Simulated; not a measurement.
Structure data:

```cif
data_structure
_symmetry_space_group_name_H-M 'F m -3 m'
_symmetry_Int_Tables_number 225
_cell_length_a 4.5766
_cell_length_b 4.5766
_cell_length_c 4.5766
_cell_angle_alpha 90.000
_cell_angle_beta 90.000
_cell_angle_gamma 90.000
_cell_volume 95.86
loop_
_atom_site_label
_atom_site_type_symbol
_atom_site_symmetry_multiplicity
_atom_site_Wyckoff_symbol
_atom_site_fract_x
_atom_site_fract_y
_atom_site_fract_z
_atom_site_occupancy
Mg1 Mg 4 a 0.00000 0.00000 0.00000 1
O1 O 4 b 0.50000 0.00000 0.00000 1
```

### What would you see if this were drawn?

The stoichiometry is MgO. Space group Fm-3m (No. 225), lattice face-centred cubic. The arrangement is known as rock salt (NaCl type). The cell comprises 4 formula units: 4 Mg, 4 O. Mg bonds to six O in an octahedral arrangement at 2.29 Å. O is linked to six Mg in an octahedral arrangement at 2.29 Å. The bonds build a three-dimensional framework.

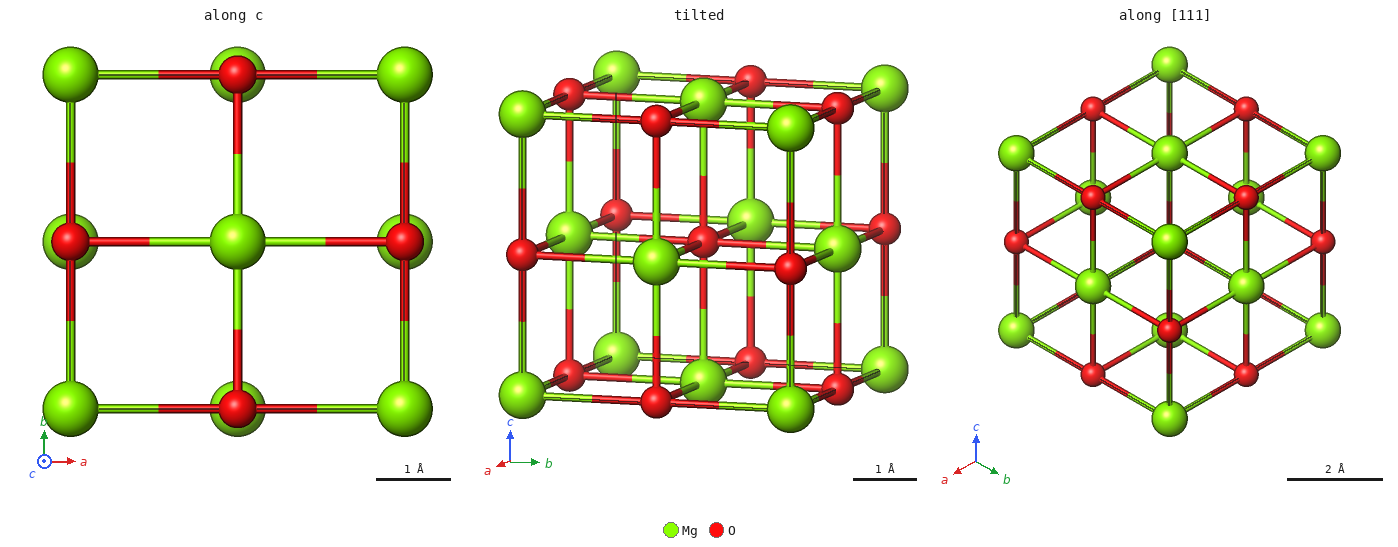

This ball-and-stick model is shown along the c axis, slightly off an axis and along [111]. The conventional unit cell is outlined; an atom on or near a face, edge or corner is repeated at each equivalent position. Colours: magnesium green, oxygen red.

It goes back to a structure as deposited in the Crystallography Open Database, with elements exchanged, so it need not be a known form of the compound. The cell was then strained or its atoms displaced on purpose. It was run through an electronic-structure code as a DFT input.

At this level of theory the cell isn't at rest (stretched, at -21 GPa), so its distances can differ from those at equilibrium, the more so the softer the solid.

Run time: the PBE single point behind this (2 atoms in its input) took 2.8 s of wall time on one thread (processor not recorded). The command was `dft run input.yaml --threads 1 --pin off --max-ram 1331MiB --backend cpu --events-out ev --progress --plain --runs-dir out`. The program was a development build.
